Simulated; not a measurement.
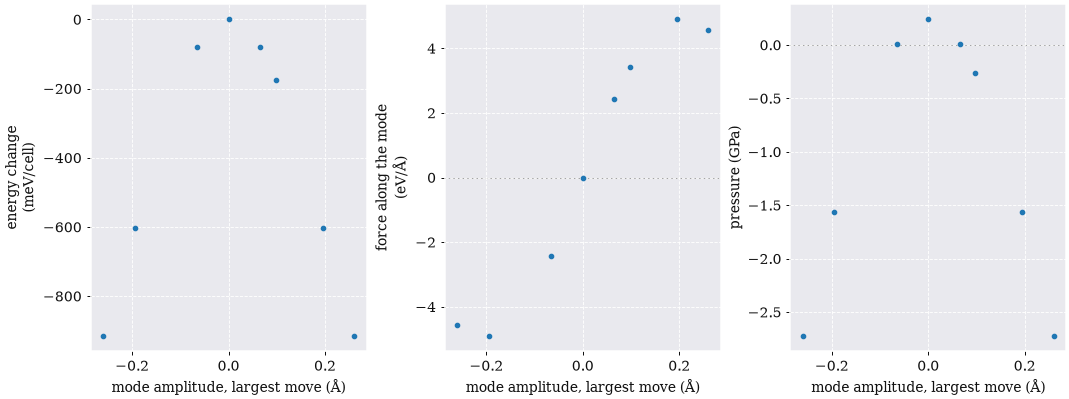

The picture above shows the energy change, force along the mode and pressure against mode amplitude for W₂N, space group P-3m1 (No. 164).

Starting cell:
```yaml
crystal:
  lattice:
    - [2.80246, 0.00000, 0.00000]
    - [-1.40123, 2.42701, 0.00000]
    - [0.00000, 0.00000, 17.45168]
  atoms:
    - { symbol: W, position: [0.00000, 0.00000, 0.07593] }
    - { symbol: W, position: [0.00000, 0.00000, 0.92407] }
    - { symbol: W, position: [0.33333, 0.66667, 0.26252] }
    - { symbol: W, position: [0.66667, 0.33333, 0.73748] }
    - { symbol: W, position: [0.33333, 0.66667, 0.41761] }
    - { symbol: W, position: [0.66667, 0.33333, 0.58239] }
    - { symbol: N, position: [0.00000, 0.00000, 0.50000] }
    - { symbol: N, position: [0.33333, 0.66667, 0.15068] }
    - { symbol: N, position: [0.66667, 0.33333, 0.84932] }
```

Displacement pattern for amplitude 1 (x, y, z for each atom, in the order of the cell):
```
atom      x      y     z
  W1  -0.14  -0.14  0.00
  W2  -0.14  -0.14  0.00
  W3   0.71   0.71  0.00
  W4   0.71   0.71  0.00
  W5  -0.52  -0.52  0.00
  W6  -0.52  -0.52  0.00
  N7  -0.54  -0.54  0.00
  N8  -0.35  -0.35  0.00
  N9  -0.35  -0.35  0.00
```

Method: a normal mode of the cell frozen into a crystal at growing amplitude, by plane-wave density functional theory with PAW datasets, free energies less that of the undisturbed cell, pressure positive in compression; scalar-relativistic. Level: PBEsol, no spin polarisation.

- wave cutoff: 420 eV
- k mesh: 18×18×4
- occupations: Gaussian
- smearing width: 0.15 eV
- k shift: (0, 0, 0) (mesh steps)
- start: relaxed

The points at mode amplitude −0.195, −0.065, 0.13 and 0.26 follow from computed ones by symmetry.

The points at mode amplitude −0.1300 Å, 0.0325 Å, 0.1300 Å, 0.1625 Å and 0.2275 Å are left out of the plot. What values does the calculation give there?

```csv
"mode amplitude, largest move (Å)",energy change (meV/cell),force along the mode (eV/Å),pressure (GPa)
-0.1300,-300.7,-4.18,-0.621
0.0325,-20.6,1.26,0.182
0.1300,-300.7,4.18,-0.621
0.1625,-445.5,4.68,-1.060
0.2275,-760.7,4.84,-2.122
```

Caveats: no spin polarisation, a magnetic state may lie lower.

Timing: 9 of the runs behind this (PBEsol single point; inputs of 9 atoms) took 34 to 63 s of wall time each (median 59 s), on 2 threads of AMD EPYC 9R45 (Zen 5) or Intel Xeon Platinum 8375C (Ice Lake). Launch command: `dft run input.yaml --threads 2 --pin off --max-ram 5120MiB --backend cpu --events-out ev --progress --plain --runs-dir out`. The hosts were shared with other jobs. The program was a development build.
